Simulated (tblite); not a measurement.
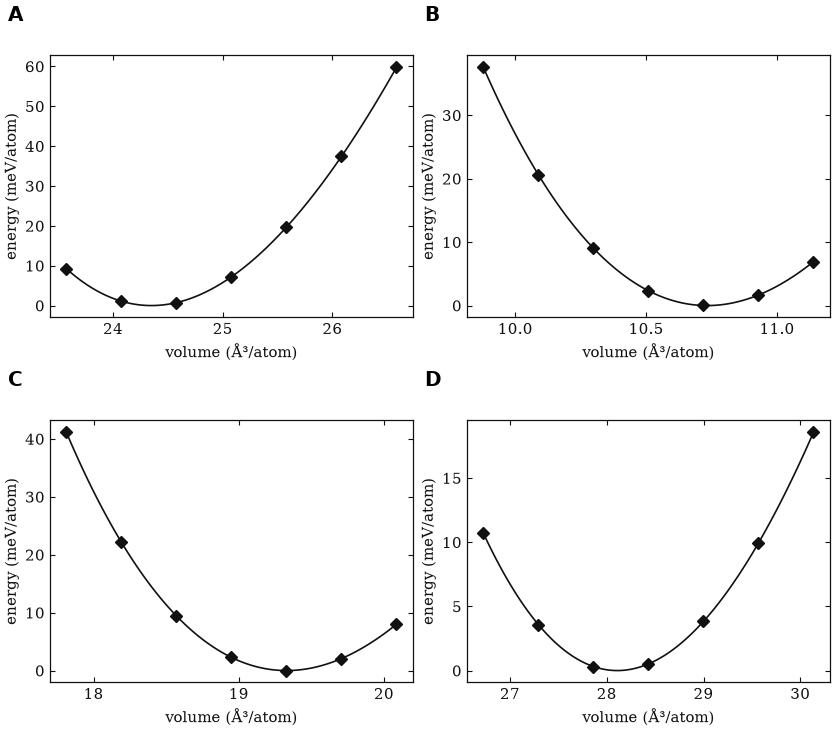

Each panel shows the energy against volume for one of these solids: Ag₂S, P2_1/c (No. 14); Bi₂Pt, Pa-3 (No. 205); CdSnAs₂, I-42d (No. 122); SrB₆, Pm-3m (No. 221).

Method: tight-binding or semiempirical theory, no spin polarisation; energies at scaled volumes of the given cell, shape and fractions fixed, counted from the fit's minimum, third-order Birch-Murnaghan fit (tblite 0.8.0). Level: GFN1-xTB.

Question: Which panel belongs to which solid?

Answer: A is Bi₂Pt (energy from 0.75 meV/atom to 59.76 meV/atom, V0 24.35 Å³/atom, B0 112 GPa); B is SrB₆ (energy from 0.01 meV/atom to 37.54 meV/atom, V0 10.73 Å³/atom, B0 154 GPa); C is Ag₂S (energy from 0.00 meV/atom to 41.13 meV/atom, V0 19.33 Å³/atom, B0 93.5 GPa); D is CdSnAs₂ (energy from 0.31 meV/atom to 18.56 meV/atom, V0 28.11 Å³/atom, B0 46 GPa).

For Ag₂S, limits of the calculation: gamma point supercell; shape and atomic fractions are frozen while scaling, which makes layered, chain and framework solids too stiff.

For Bi₂Pt, limits of the calculation: gamma point supercell; settings unsound, not the property of this crystal; spin-orbit coupling left out, heavy elements; shape and atomic fractions are frozen while scaling, which makes layered, chain and framework solids too stiff.

For CdSnAs₂, limits of the calculation: gamma point supercell; shape and atomic fractions are frozen while scaling, which makes layered, chain and framework solids too stiff.

For SrB₆, limits of the calculation: gamma point supercell.

Cost: 25 timed runs behind this needed 0.27 to 57 s of wall time each (median 3.8 s), on one thread of various Arm Neoverse and Intel Xeon processors. The hosts were shared with other jobs, which can slow a run.
